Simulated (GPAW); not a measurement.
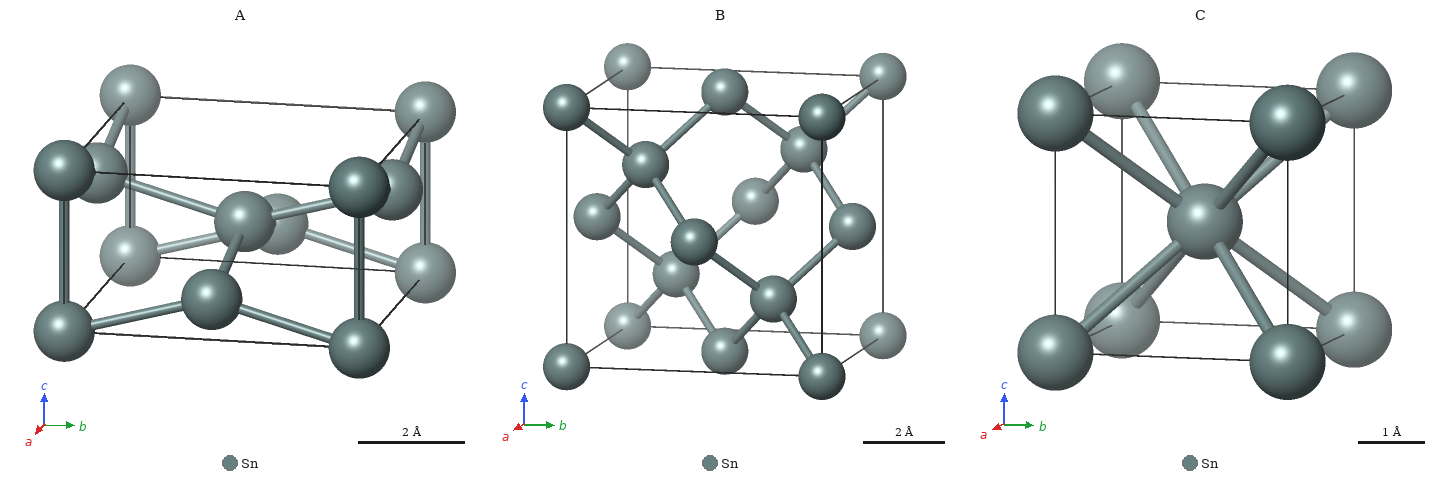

Three structures of Sn, each relaxed (cell and atoms) at zero pressure; conventional cells in solid outline, small ones repeated, each panel with its own scale. Alike in all runs: GPAW 26.7.0; functional PBEsol; dispersion D4; potentials PAW data sets generated in the run's folder for this functional; cutoff 600 eV; occupations fermi-dirac, width 0.05 eV; no spin polarisation; no spin-orbit coupling.

> Name the structure in each panel.

A: β-tin type, I4₁/amd; B: diamond, Fd-3m; C: body-centred cubic (W type), Im-3m.

> Rank them by energy, lowest first.

A, then C (+52 meV/atom) and B (+100 meV/atom), static energies at zero smearing.

> Could pressure favour another of these structures?

C is denser (25.1 against 26.0 Å³/atom), so pressure favours it. Setting PΔV equal to ΔE at fixed volumes gives a first estimate of 9.8 GPa for the crossing; compression of both forms, other phases and heat would move it.

> Collect the results in a table.

| panel | space group | E − E(lowest) (meV/atom) | volume (Å³/atom) |
| --- | --- | --- | --- |
| A | I4₁/amd | 0 | 26.0 |
| C | Im-3m | 52 | 25.1 |
| B | Fd-3m | 100 | 34.1 |

The starts are database entries or structure types tried for this composition, and the most stable form need not be among them.

Caveat: the grids may change between steps.

Timing: 3 timed runs behind this (PBEsol+D4 cell relaxation) took 22 s to 4.7 min of wall time each, on one thread of various AMD EPYC, Arm Neoverse and Intel Xeon processors. The hosts were shared with other jobs, which can slow a run.
